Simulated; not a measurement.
## Al2Cu: a changed input and its effect

System: Al2Cu (P4/mmm, 3 atoms in the cell).
Method of run A: DFT HSE06, scalar-relativistic, plane waves, PAW, no spin polarisation.

The structure derives from a Materials Project entry. Text and figures count atoms from 1; the logs count them from 0 in places.

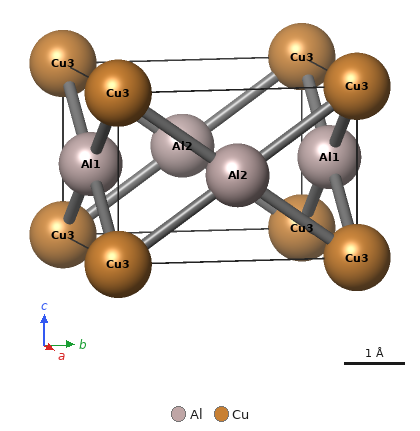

The input geometry (ball-and-stick view of the cell of the calculation, seen slightly off an axis; atoms are numbered from 1 in the order of the input). Near neighbours in the crystal (not all of them lie inside the picture): Al has 4 Cu at 2.51 Å; Cu has 8 Al at 2.51 Å.

## Input file, run A
```yaml
crystal:
  lattice:
    - [4.105182, 0.0, 0.0]
    - [0.0, 4.105182, 0.0]
    - [0.0, 0.0, 2.891313]
  atoms:
    - { symbol: Al, position: [0.5, 0.0, 0.5] }
    - { symbol: Al, position: [0.0, 0.5, 0.5] }
    - { symbol: Cu, position: [0.0, 0.0, 0.0] }
basis:
  ecutwfc: 420
kpoints:
  mp_grid: { grid: [6, 6, 8] }
hamiltonian:
  xc: hse06
scf:
  occupations: { method: gaussian, width: 0.1 }
output:
  forces: true
  stress: true
  eigenvalues: true
  write_density: true
  write_potential: true
  elf: true
  volumetric_format: npy
```

Command:
```bash
dft run input.yaml --threads 1 --pin off --max-ram 2560MiB --backend cpu --events-out ev --progress --plain --runs-dir out
```

Hardware: 1 thread of Intel Xeon @ 2.90GHz (Ice Lake), 32 GiB of memory available, shared host.

## Output, shortened to warnings, some set-up lines, iterations and results (run A)
```
Warning: output.stress: scf.convergence.dr2_threshold = 1e-7 eV (the SCF's general default) is looser than the 3e-10 eV advised for a printed stress (1e-10 eV for each atom of the cell: 3). What an SCF threshold leaves in a stress goes as its square root, and in the free energy as the threshold itself, and one threshold admits the most on a small cell: of the crystals measured, under no hybrid …
Warning: output.stress: scf.exx.energy_threshold = 1e-6 eV is looser than the 3e-8 eV advised for a stress under a hybrid functional (1e-8 eV for each atom of the cell: 3). Every SCF of the exchange loop can meet its threshold on dr2 while the loop round them stops early: no threshold on dr2 bounds what that leaves in the stress. Set scf.exx.energy_threshold to 3e-8 eV or tighter. The threshold …
Basis set: ecut = 420 eV, 945 PW (Γ), exchange–correlation on 60×60×40 points (8 copies of the dense FFT grid, shifted against one another)
Symmetry: 16 space group operations
k-points: 50 of 288
Initial density: superposition of atomic densities (neutral atoms: chi_scale 0, normalization atom), corrected by the library's trained network
[...]
SCF iter   1: F=—  HF=-7700.257901 eV  |F-HF|=—  |Δ(HF+E_count)|=         —  Δρ=5.44e-3  dr2=1.32e-2  ethr=1.77e-3  ⟨swp⟩=9.7  Hψ=4310  notcnv=1
SCF iter   2: F=—  HF=-7700.256948 eV  |F-HF|=—  |Δ(HF+E_count)|=   9.53e-4  Δρ=1.25e-3  dr2=1.74e-3  ethr=5.29e-5  ⟨swp⟩=3.6  Hψ=1924  notcnv=0  defer=5
SCF iter   3: F=—  HF=-7700.256631 eV  |F-HF|=—  |Δ(HF+E_count)|=   3.18e-4  Δρ=9.59e-4  dr2=9.15e-4  ethr=6.95e-6  ⟨swp⟩=3.4  Hψ=1678  notcnv=0  defer=1
SCF iter   4: F=—  HF=-7700.256486 eV  |F-HF|=—  |Δ(HF+E_count)|=   1.44e-4  Δρ=2.15e-4  dr2=5.61e-5  ethr=2.53e-7  ⟨swp⟩=3.8  Hψ=3291  notcnv=0  defer=1
SCF iter   5: F=—  HF=-7700.256486 eV  |F-HF|=—  |Δ(HF+E_count)|=   8.20e-7  Δρ=1.48e-4  dr2=9.73e-6  ethr=2.24e-7  ⟨swp⟩=2.9  Hψ=1588  notcnv=0  defer=1
[... 16 lines ...]
SCF iter   2: F=—  HF=-7699.916246 eV  |F-HF|=—  |Δ(HF+E_count)|=   6.50e-7  Δρ=2.01e-5  dr2=2.86e-7  ethr=1.17e-8  ⟨swp⟩=4.0  Hψ=2333  notcnv=0
SCF iter   3: F=—  HF=-7699.916247 eV  |F-HF|=—  |Δ(HF+E_count)|=   1.03e-6  Δρ=4.84e-5  dr2=6.75e-7  ethr=4.96e-10  ⟨swp⟩=4.6  Hψ=2855  notcnv=0  defer=5
SCF iter   4: F=—  HF=-7699.916247 eV  |F-HF|=—  |Δ(HF+E_count)|=   1.86e-7  Δρ=9.64e-6  dr2=3.45e-8  ethr=4.96e-10  ⟨swp⟩=4.0  Hψ=2276  notcnv=0  defer=1
SCF iter   5: F=-7699.916247 eV  HF=-7699.916247 eV  |F-HF|=1.20e-10  |Δ(HF+E_count)|=   9.99e-9  Δρ=4.94e-7  dr2=4.12e-9  ethr=1.13e-10  ⟨swp⟩=3.4  Hψ=1856  notcnv=0
SCF 3 converged in 5 iterations: F = -7699.916247 eV  dr2 = 4.12e-9
  Residual-converged pass: ⟨swp⟩=3.0  Hψ=1794  notcnv=0  max |occ|·‖R‖ = 2.3e-6 eV (tolerance 2.4e-6 eV)  dr2=4.10e-9  dr2_onsite=1.60e-10  max |Δocc| = 6.7e-11
hybrid outer 2: dexx = +9.942e-7 eV, tail = 4.17e-8 eV, Δε = 4.05e-3 eV (about 1.30e-4 eV left of the loop's levels)
hybrid SCF converged: 2 outer / 13 inner (+10 warm-up), last move |dexx| = 9.94e-7 eV, tail = 4.17e-8 eV
Stability not checked: this state was not tested for a lower state beside it, because the functional holds exact exchange (a hybrid, or Hartree-Fock), whose exchange loop this test does not read (fock_operator; see scf.lower_state_search)
Free energy (F): -7699.916247 eV
Frozen-core exchange: fock
Harris-Foulkes:  -7699.916247 eV  (|F-HF|=1.20e-10)
Internal energy: -7699.911225 eV  (E = F + TS)
E sigma→0 (E₀):  -7699.913736 eV
Entropy (-TS):   -0.005022 eV (-1.674 meV/atom)
Fermi energy:    9.416969 eV
--- Per-component energies (eV) ---
  E_band       = -556.638423
  E_kinetic    = 345.835275
  E_local      = -6204.040844  (includes V_loc(G=0)·N_el)
  E_nonlocal   = 414.774799
  E_hartree    = 2801.469527
  E_xc         = -137.077043
  E_vxc        = -139.703267  (∫ρ·V_xc dr)
  E_exx        = -115.433042  (= α·E_x^exact, valence–valence)
  E_paw        = -2517.644986  (= ΣΔE_a)
  E_vpaw       = -345.577712  (= ΣTr[D̂ρ^β])
  E_aug_tail   = 0.000260  (compensation charges beyond the density's cutoff)
  E_ewald      = -2287.480215
  E_core_change = -0.314962  (= ΣΔE_core)
  E_smearing   = -0.005022  (= −TS)
  E_closure    = 0.000006  (closes the sum)
  Σ components = -7699.916247   (vs F -7699.916247, Δ=0.00e0)
--- Forces (eV/Å), atoms counted from 1 ---
  atom   1  Al     0.00000000    -0.00000000     0.00000000
  atom   2  Al    -0.00000000     0.00000000     0.00000000
  atom   3  Cu     0.00000000    -0.00000000     0.00000000
  max |Σ_I F_I| component: 7.44e-30 eV/Å
--- Stress (GPa, compression-positive) ---
        0.997300       0.000000       0.000000
        0.000000       0.997300       0.000000
        0.000000       0.000000      -3.289509
  P = ⅓ Tr σ = -0.4316 GPa (-4.316 kbar)
```

The input of run B differs as follows (lines with − go, lines with + come):
```diff
-  mp_grid: { grid: [6, 6, 8] }
+  mp_grid: { grid: [10, 10, 14] }
-  xc: hse06
+  xc: lda
```

What does this change do to the results?

The total energies belong to different methods, so their difference says nothing on which is more stable or more accurate. The pressure goes from −0.43 to −5.12 GPa. The functional changes from HSE06 to LDA. The SCF takes 7 iterations against 23. The irreducible k-points go from 50 to 168. On the same kind of shared host run B took about 0.098 times as long.

## Output, shortened to warnings, some set-up lines, iterations and results (run B)
```
Basis set: ecut = 420 eV, 945 PW (Γ)
Symmetry: 16 space group operations
k-points: 168 of 1400
Initial density: superposition of atomic densities (neutral atoms: chi_scale 0, normalization atom), corrected by the library's trained network
[...]
SCF iter   1: F=—  HF=-7581.593148 eV  |F-HF|=—  |Δ(HF+E_count)|=         —  Δρ=1.21e-2  dr2=3.32e-2  ethr=1.77e-3  ⟨swp⟩=5.2  Hψ=14565  notcnv=0
SCF iter   2: F=—  HF=-7581.586076 eV  |F-HF|=—  |Δ(HF+E_count)|=   7.07e-3  Δρ=2.18e-3  dr2=2.58e-3  ethr=1.33e-4  ⟨swp⟩=2.0  Hψ=5938  notcnv=0  defer=29
SCF iter   3: F=—  HF=-7581.585506 eV  |F-HF|=—  |Δ(HF+E_count)|=   5.70e-4  Δρ=1.75e-3  dr2=1.09e-3  ethr=1.03e-5  ⟨swp⟩=2.2  Hψ=3673  notcnv=0  defer=29
SCF iter   4: F=—  HF=-7581.585210 eV  |F-HF|=—  |Δ(HF+E_count)|=   2.96e-4  Δρ=3.41e-4  dr2=7.39e-5  ethr=4.37e-6  ⟨swp⟩=1.1  Hψ=2818  notcnv=0  defer=29
SCF iter   5: F=—  HF=-7581.585186 eV  |F-HF|=—  |Δ(HF+E_count)|=   2.43e-5  Δρ=4.19e-5  dr2=1.79e-6  ethr=2.96e-7  ⟨swp⟩=2.1  Hψ=3818  notcnv=0  defer=29
SCF iter   6: F=—  HF=-7581.585186 eV  |F-HF|=—  |Δ(HF+E_count)|=   1.58e-7  Δρ=2.45e-5  dr2=4.45e-7  ethr=7.14e-9  ⟨swp⟩=2.2  Hψ=4118  notcnv=0  defer=29
SCF iter   7: F=-7581.585186 eV  HF=-7581.585186 eV  |F-HF|=2.14e-9  |Δ(HF+E_count)|=   4.80e-8  Δρ=5.13e-6  dr2=1.60e-8  ethr=4.00e-10  ⟨swp⟩=7.2  Hψ=17334  notcnv=0
SCF 1 converged in 7 iterations: F = -7581.585186 eV  dr2 = 1.60e-8
SCF converged after 7 iterations
Free energy (F): -7581.585186 eV
Harris-Foulkes:  -7581.585186 eV  (|F-HF|=2.14e-9)
Internal energy: -7581.580717 eV  (E = F + TS)
E sigma→0 (E₀):  -7581.582951 eV
Entropy (-TS):   -0.004469 eV (-1.490 meV/atom)
Fermi energy:    9.055848 eV
--- Per-component energies (eV) ---
  E_band       = -500.607037
  E_kinetic    = 345.907285
  E_local      = -6185.272320  (includes V_loc(G=0)·N_el)
  E_nonlocal   = 410.972408
  E_hartree    = 2777.675048
  E_xc         = -168.191244
  E_vxc        = -174.761570  (∫ρ·V_xc dr)
  E_paw        = -2475.752967  (= ΣΔE_a)
  E_vpaw       = -452.797292  (= ΣTr[D̂ρ^β])
  E_aug_tail   = 0.000195  (compensation charges beyond the density's cutoff)
  E_ewald      = -2287.480215
  E_core_change = 0.561093  (= ΣΔE_core)
  E_smearing   = -0.004469  (= −TS)
  E_closure    = 0.000000  (closes the sum)
  Σ components = -7581.585186   (vs F -7581.585186, Δ=0.00e0)
--- Forces (eV/Å), atoms counted from 1 ---
  atom   1  Al     0.00000000     0.00000000     0.00000000
  atom   2  Al    -0.00000000     0.00000000     0.00000000
  atom   3  Cu    -0.00000000    -0.00000000     0.00000000
  max |Σ_I F_I| component: 2.96e-31 eV/Å
--- Stress (GPa, compression-positive) ---
       -4.808306       0.000000       0.000000
        0.000000      -4.808306       0.000000
        0.000000       0.000000      -5.742984
  P = ⅓ Tr σ = -5.1199 GPa (-51.199 kbar)
```

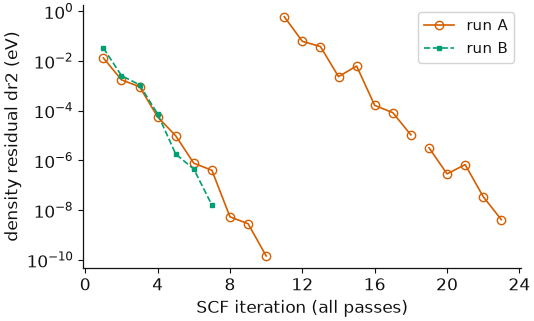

Convergence of the two runs: density residual dr2 against the SCF iteration. A break in a curve parts two SCF passes. Run A takes 23 iterations in all, and run B takes 7.

## The two runs side by side

| quantity | run A | run B |
| --- | --- | --- |
| outcome | converged | converged |
| free energy per atom (eV) | −2566.6387 | −2527.1951 |
| energy per atom, smearing taken to zero (eV) | −2566.6379 | −2527.1943 |
| gap on the mesh (eV) | 0.00 | 0.00 |
| pressure (GPa) | −0.43 | −5.12 |
| largest force (eV/Å) | 0.000 | 0.000 |
| SCF iterations | 23 | 7 |
| irreducible k-points | 50 | 168 |
| plane waves at Γ | 945 | 945 |
| wall time (shared host) | 69 s | 6.7 s |

For run A: Warnings: the exchange loop's threshold is looser than advised for the stress; the SCF threshold is looser than advised for the printed stress. For run B: The cell is under a tension of 5.1 GPa at this level, so it is not at its volume of zero pressure.
